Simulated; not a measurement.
## Electronic structure of GdZn$_{15}$Se$_{16}$ (cell with a defect) in real space

```yaml
crystal:
  lattice:
    - [5.73176, -5.73176, 5.73176]
    - [-5.73176, 5.73176, 5.73176]
    - [-5.73176, -5.73176, -5.73176]
  atoms:
    - { symbol: Gd, position: [0.25000, 0.75000, 0.00000] }
    - { symbol: Zn, position: [0.50244, 0.75000, 0.74351] }
    - { symbol: Zn, position: [0.75000, 0.75000, 0.50000] }
    - { symbol: Zn, position: [0.99351, 0.00244, 0.00000] }
    - { symbol: Zn, position: [0.25000, 0.00244, 0.74351] }
    - { symbol: Zn, position: [0.99351, 0.75000, 0.25244] }
    - { symbol: Zn, position: [0.75000, 0.25000, 0.00000] }
    - { symbol: Zn, position: [0.50649, 0.00649, 0.50893] }
    - { symbol: Zn, position: [0.75893, 0.00649, 0.25649] }
    - { symbol: Zn, position: [0.99756, 0.24107, 0.74756] }
    - { symbol: Zn, position: [0.50244, 0.49351, 0.00000] }
    - { symbol: Zn, position: [0.25000, 0.25000, 0.50000] }
    - { symbol: Zn, position: [0.74107, 0.49756, 0.74756] }
    - { symbol: Zn, position: [0.50649, 0.25893, 0.25649] }
    - { symbol: Zn, position: [0.99756, 0.49756, 0.49107] }
    - { symbol: Zn, position: [0.25000, 0.49351, 0.25244] }
    - { symbol: Se, position: [0.25000, 0.02922, 0.00000] }
    - { symbol: Se, position: [0.50180, 0.00180, 0.75356] }
    - { symbol: Se, position: [0.74824, 0.99644, 0.49824] }
    - { symbol: Se, position: [0.99820, 0.25176, 0.00000] }
    - { symbol: Se, position: [0.25000, 0.25176, 0.74820] }
    - { symbol: Se, position: [0.00356, 0.00180, 0.25180] }
    - { symbol: Se, position: [0.75176, 0.49820, 0.00000] }
    - { symbol: Se, position: [0.49644, 0.24824, 0.49824] }
    - { symbol: Se, position: [0.74824, 0.24824, 0.24644] }
    - { symbol: Se, position: [0.97078, 0.47078, 0.72078] }
    - { symbol: Se, position: [0.52922, 0.75000, 0.00000] }
    - { symbol: Se, position: [0.25000, 0.49820, 0.50176] }
    - { symbol: Se, position: [0.75176, 0.75000, 0.74820] }
    - { symbol: Se, position: [0.50180, 0.50356, 0.25180] }
    - { symbol: Se, position: [0.99820, 0.75000, 0.50176] }
    - { symbol: Se, position: [0.25000, 0.75000, 0.27922] }
```

Spin-polarised.

These are results of DFT PBE, scalar-relativistic, plane waves, PAW, not measurements.

The density is the valence pseudo-density of a PAW calculation; it isn't the true density close to the nuclei.

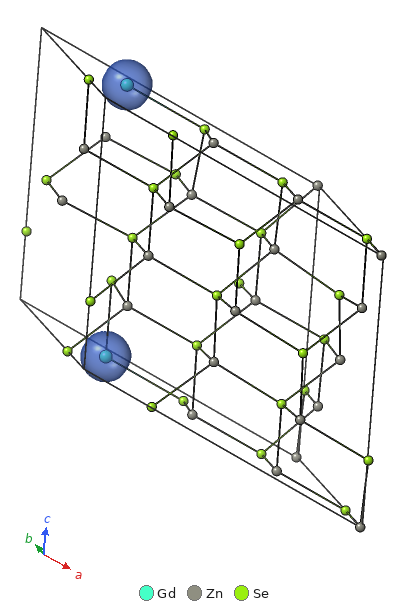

Figure 1. Isosurfaces of the spin density (up minus down) at +0.5 (blue) and −0.5 e/Å³ (red), seen slightly off an axis. Sticks mark near contacts.

Question: Which atoms carry the moments, and with what signs?

Answer: The spin density sits on Gd: +6.5 μB in one cell of 32 atoms: a single local moment. The cell of the calculation (32 atoms) carries 6.0 μB of net spin moment. Only one sign reaches the isovalue.

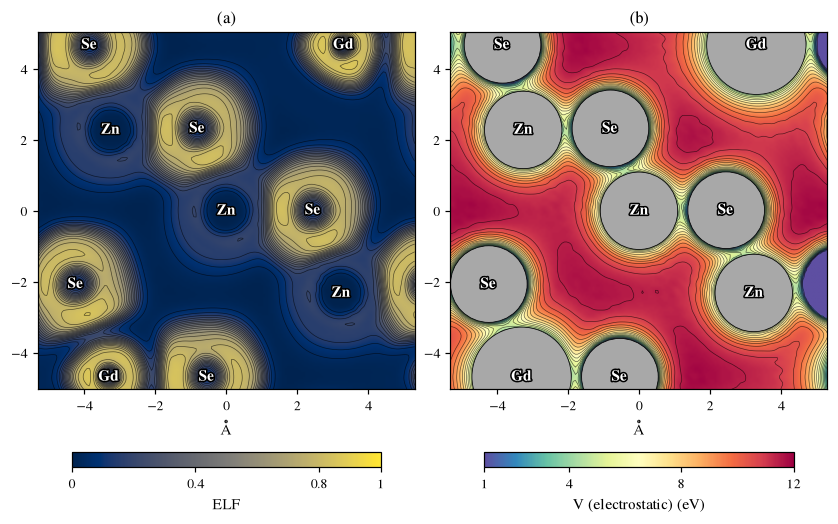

Figure 2. (a) ELF; (b) electrostatic potential energy of an electron on the (100) plane of the calculation cell. Grey discs cover the atomic cores in the potential map.

Question: Interpret the plot.

Answer:
- The plane passes through Gd, Zn and Se nuclei.
- Zn–Se (2.47 Å): the ELF is about 0.55 at the midpoint.
- Gd–Se (2.77 Å): the ELF is about 0.35 at the midpoint.
- The features right at Gd lie inside the PAW spheres, where the map follows smoothed inner orbitals and isn't to be read closely.
- Outside the cores the potential energy rises away from the atoms and is highest about 2.3 Å from the nearest atoms; its zero is arbitrary.

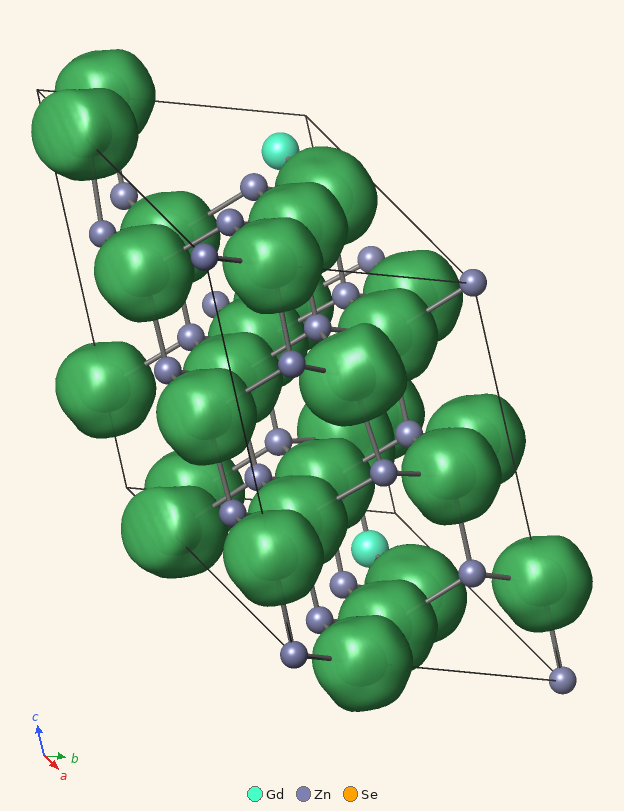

Figure 3. Isosurface of the electron localisation function at 0.7 (green), seen at an oblique angle. Only the valence region is drawn (cores and ρ < 0.01 e/Å³ removed). Sticks mark near contacts.

Question: Identify the bonds, lone pairs and shells in this picture.

Answer: At this value the surface marks out 16 regions wrapped around Se (the valence shell of each), counted in one cell of 32 atoms. Regions shared between cells count once. Along the contacts the grid gives the following. Zn–Se (2.46 Å): the ELF is about 0.60 at the midpoint.

Run time: the PBE relaxation behind this (32 atoms in its input) took 2.4 min (wall time) on 8 threads of Arm Neoverse V2, with a peak memory of 4.2 GiB. Launch command: `dft run input.yaml --threads 8 --pin off --max-ram 16384MiB --backend cpu --events-out ev --progress --plain --runs-dir out`. The host was shared, and the program was a development build.
